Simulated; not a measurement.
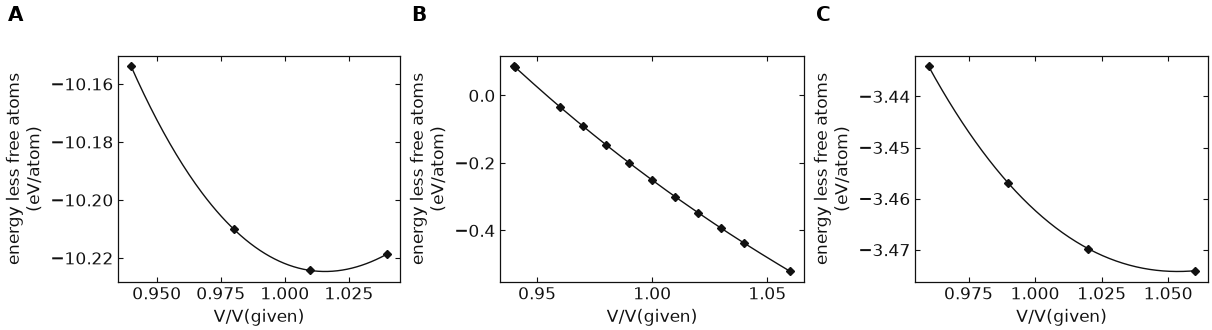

Each panel shows the energy less free atoms against V/V(given) for one of these solids: InSe, C2/m (No. 12), 26.1 Å³/atom; Mg, Im-3m (No. 229), 12.9 Å³/atom; TaN, P-62m (No. 189), 11.3 Å³/atom.

Calculation: periodic Kohn-Sham DFT of a crystal at fixed atoms, scaled to the stated factor times the given cell; pressure positive in compression, energy less spherical unpolarised free atoms. Level: PBE.

Question: Match the panels to the solids.

Answer: A is TaN (energy less free atoms from −10.2243 eV/atom to −10.1539 eV/atom); B is Mg (energy less free atoms from −0.5215 eV/atom to 0.0865 eV/atom); C is InSe (energy less free atoms from −3.4741 eV/atom to −3.4341 eV/atom).

For InSe, limits of the calculation: the atomic fractions, and in a volume scan the shape, are frozen while scaling, which makes layered, chain and framework solids too stiff.

For Mg, limits of the calculation: cell far from its zero-pressure volume; the volumes run don't bracket the minimum of the energy, so any equilibrium value is extrapolated.

For TaN, limits of the calculation: no spin-orbit coupling on heavy atoms; the atomic fractions, and in a volume scan the shape, are frozen while scaling, which makes layered, chain and framework solids too stiff.

Timing: 19 timed runs behind this took 5.3 s to 3.4 min of wall time each (median 5.9 s), on 1 to 2 threads of Arm Neoverse V1. Launch command of the longest: `dft run input.yaml --threads 1 --pin off --max-ram 4096MiB --backend cpu --events-out ev --progress --plain --runs-dir out`. The hosts were shared with other jobs. The program was a development build.
